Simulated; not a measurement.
System: Ta₂N, space group P-3m1 (No. 164).

The given structure:
```
CELL_PARAMETERS angstrom
3.10114 0.00000 0.00000
-1.55057 2.68567 0.00000
0.00000 0.00000 4.88189
ATOMIC_POSITIONS crystal
Ta 0.66667 0.33333 0.74491
Ta 0.33333 0.66667 0.25509
N 0.00000 0.00000 0.00000
```

Displacement pattern for amplitude 1 (x, y, z for each atom, in the order of the cell):
```json
{"atom": "Ta1", "x": "0.00", "y": "1.00", "z": "0.00"}
{"atom": "Ta2", "x": "0.00", "y": "-1.00", "z": "0.00"}
{"atom": "N3", "x": "0.00", "y": "0.00", "z": "0.00"}
```

Method: a normal mode of the cell frozen into a crystal at growing amplitude, by plane-wave density functional theory with PAW datasets, free energies less that of the undisturbed cell, pressure positive in compression; scalar-relativistic. Level: PBE, no spin polarisation.

wave cutoff 420 eV; k mesh 18×18×10; occupations Gaussian; smearing width 0.15 eV; k shift (0, 0, 0) (mesh steps); start relaxed.

Describe the result: the energy change, force along the mode and pressure against mode amplitude. The mode amplitude takes the values −0.200, −0.150, −0.100, −0.050, 0.000, 0.050, 0.100, 0.150, 0.175, 0.200 Å.

The energy rises on both sides of the starting structure, which is therefore the lowest of these points. The energy change is 275.0 meV/cell at mode amplitude −0.200 Å and 285.2 meV/cell at 0.200 Å; the lowest computed point is at mode amplitude 0.000 Å (0.0 meV/cell). The force along the mode falls from 2.98 eV/Å at mode amplitude −0.200 Å to −3.06 eV/Å at 0.200 Å, and changes sign near 0.000 Å. The pressure goes from 5.525 GPa at mode amplitude −0.200 Å to 5.730 GPa at 0.200 Å, not monotonically, with a low of 0.008 GPa at 0.000 Å. The harmonic force constant k (E = k x²/2 near the start) is 12.8 eV/Å².

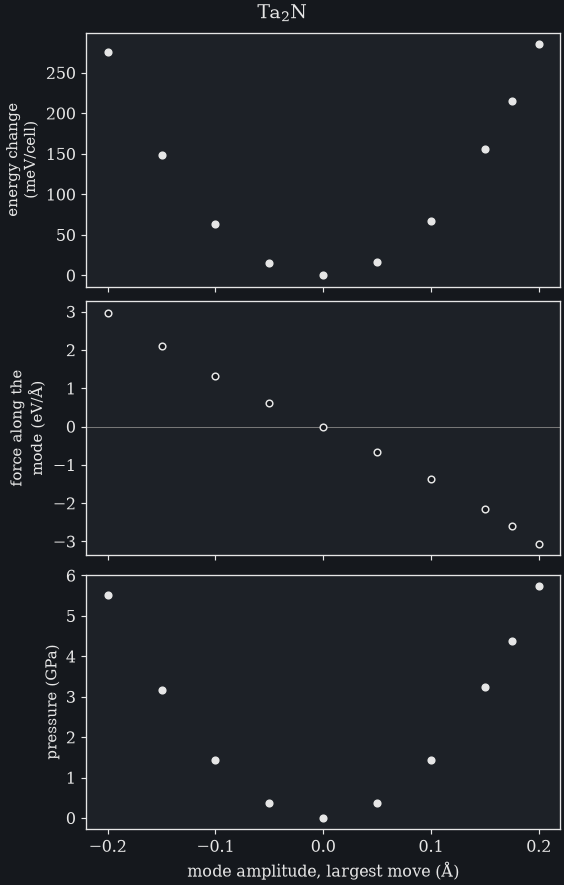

Note: no spin polarisation, a magnetic state may lie lower.

Timing: 10 of the runs behind this (PBE single point; inputs of 3 atoms) took 5.2 to 15 s of wall time each (median 5.4 s), on 1 to 2 threads of AMD EPYC 9R45 (Zen 5) or Intel Xeon Platinum 8259CL (Skylake/Cascade Lake). Launch command of the longest: `dft run input.yaml --threads 1 --pin off --max-ram 2560MiB --backend cpu --events-out ev --progress --plain --runs-dir out`. The hosts were shared with other jobs. The program was a development build.
